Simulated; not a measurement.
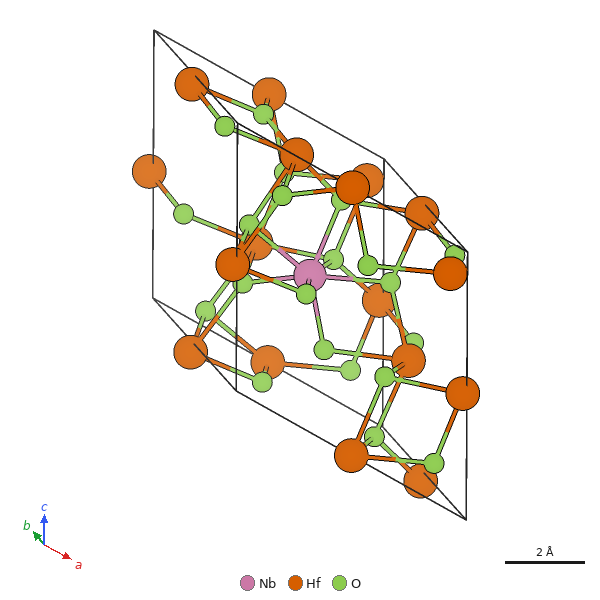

The crystal in a ball-and-stick representation, seen slightly off an axis. The lines enclose the supercell; boundary atoms appear with their images. The host is HfO$_{2}$, in a cell of 24 sites, and the cell carries a charge of +1.

> What defect is present?

Niobium on a hafnium site (a substitutional impurity). It is bonded to seven O at about 1.9 to 2.2 Å. Not all metal-metal contacts are counted.

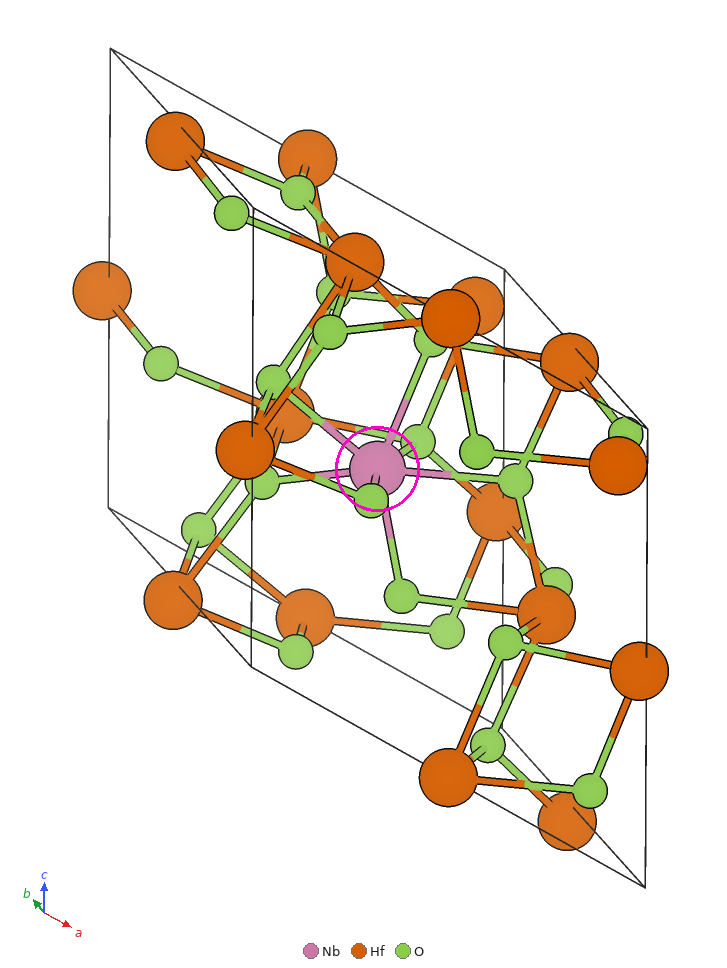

The same cell with a ring at the defect's site.

The atoms were relaxed in the host's cell with DFT PBEsol, scalar-relativistic, plane waves, PAW.

Run time: the PBEsol relaxation behind this (24 atoms in its input) took 37 s of wall time on 8 threads of Arm Neoverse V1, with a peak memory of 1.2 GiB. The machine was shared, and the program was a development build.
